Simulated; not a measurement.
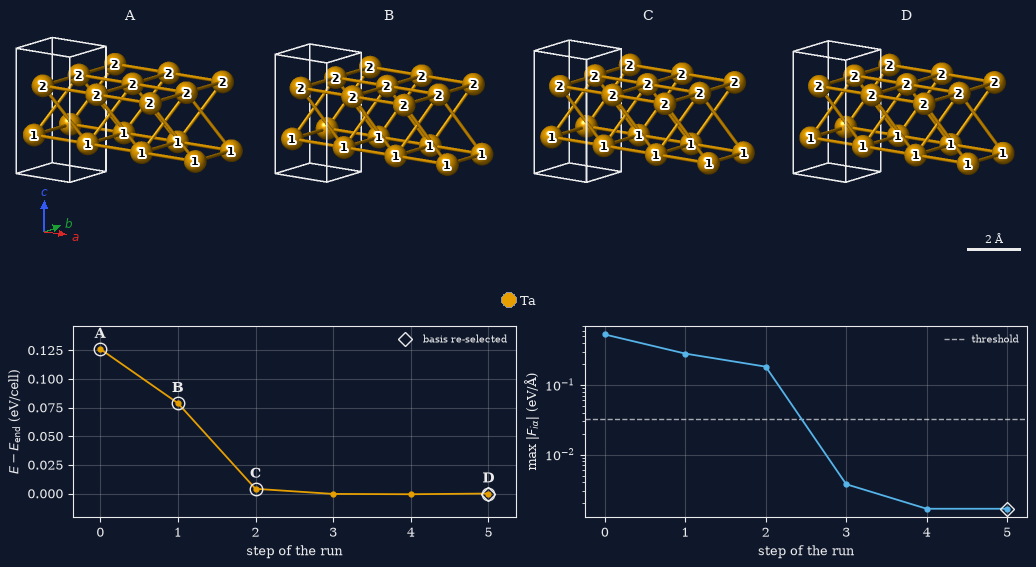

Frames of a relaxation of a crystal of Ta (set up in Cmme) (coarse preliminary run), marked on the history of the run. The picture is a ball-and-stick view of the cell of the calculation, repeated 3 × 2 × 1 with one cell outlined, seen slightly off an axis.

Case: 2 of 2 H taken out, relaxed.

Level of theory: DFT PBE, scalar-relativistic, plane waves, PAW. Settings: plane-wave cutoff 420 eV; k-point mesh 6 × 6 × 4; occupations gaussian; smearing width 0.1 eV; no spin polarisation; cell and atoms relaxed; force threshold 0.0325 eV/Å; at most 70 steps.

Question: What happens along the run?

Answer: The largest moves relative to the cell, 0.068 Å, are those of Ta1 and Ta2. Ta1 goes along −c. The drawn cell changes as follows: a = b 2.938 → 2.883 Å (−1.9 %), c 4.793 → 4.671 Å (−2.5 %), γ 108.6° → 109.1°; the volume changes by −6.4 %. Near-neighbour distances that change, for instance: Ta1–Ta2 3.061 → 2.873 Å, Ta1–Ta2 (another image) 3.482 → 3.312 Å, Ta1–Ta1 3.427 → 3.344 Å, Ta1–Ta1 (another image) 2.938 → 2.883 Å. The space group (tolerance 0.01 Å) goes from Cmme (No. 67) to Fmmm (No. 69). The energy falls by 0.126 eV per cell of the calculation in 4 accepted moves (5 points after the start). The largest force component goes from 0.53 to 0.0017 eV/Å. The pressure goes from −9.90 to 0.00 GPa. The SCF was repeated once at an unchanged geometry on a basis and grid sized afresh for the cell, which shifted the energy by 0.6 meV per cell of the calculation at most. Cost: 5.9 s on 2 threads of Arm Neoverse V1 (shared host), peak memory 0.31 GiB. Energy changes below include the shifts from bases selected anew. From step 0 to 1: Ta atoms move most (0.08 Å), volume −11.6 %, energy −47.2 meV per cell of the calculation. From step 1 to 2: Ta atoms move most (0.03 Å), volume +6.6 %, energy −74.8 meV per cell of the calculation. From step 2 to 5: Ta atoms move most (0.02 Å), volume −0.7 %, energy −4.1 meV per cell of the calculation.

```csv
step,"E − E(0), meV/atom","largest force component, eV/Å","pressure, GPa","volume, Å³/atom",note
0,0.00,0.5289,-9.90,19.600,
1,-23.61,0.2811,12.31,17.316,
2,-60.99,0.1825,-1.20,18.461,
3,-63.22,0.0038,-0.03,18.335,
4,-63.35,0.0017,0.03,18.340,
5,-63.05,0.0017,0.00,18.340,"same geometry, new basis"
```
